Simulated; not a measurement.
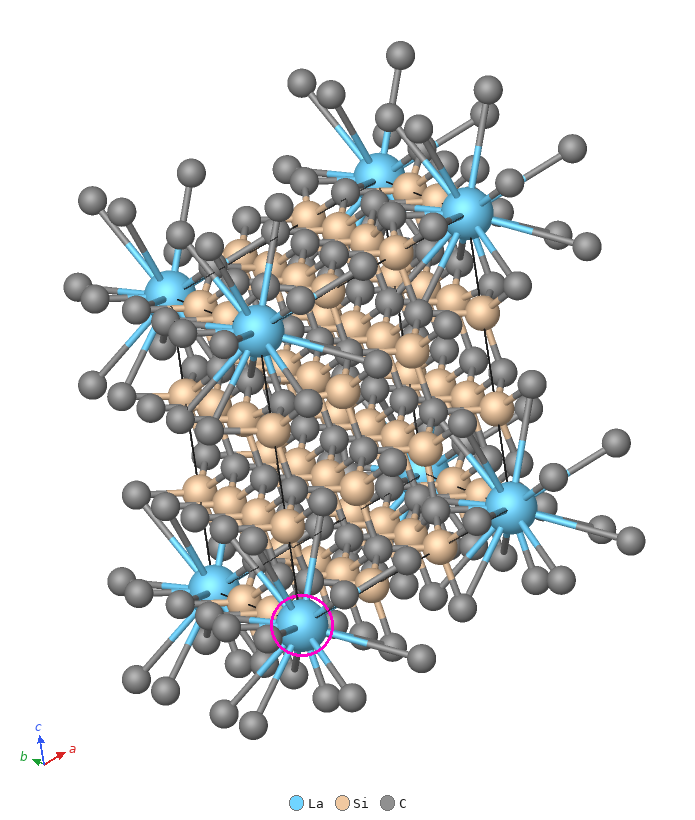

Crystal structure, ball-and-stick style, seen slightly off an axis. The outline marks the simulation cell. Every bond is drawn to its end, so some atoms lie outside the box.

Bonds shown: C–La up to 3.68 Å, C–Si up to 2.17 Å (cut-off distances).

The composition is LaSi26C27.

> To which atoms is each Si bonded?

Four C in a distorted tetrahedral arrangement.

> Is the bonded network molecular, chain-like, layered or three-dimensional?

The bonds build a three-dimensional framework.

The structure was taken from a structure as deposited in the Crystallography Open Database, repeated into a supercell with a point defect put in. The atoms were relaxed in a fixed cell with DFT, PBE, plane-wave PAW, scalar-relativistic.

At this level of theory the cell isn't at rest (compressed, at 9 GPa), so its distances can differ from those at equilibrium, the more so the softer the solid.

Cost: the run behind this (54 atoms in its input) needed 4.1 min on one thread of AMD EPYC 7R43 (Zen 3), with a peak memory of 1.2 GiB. The host was shared, and the program was a development build.
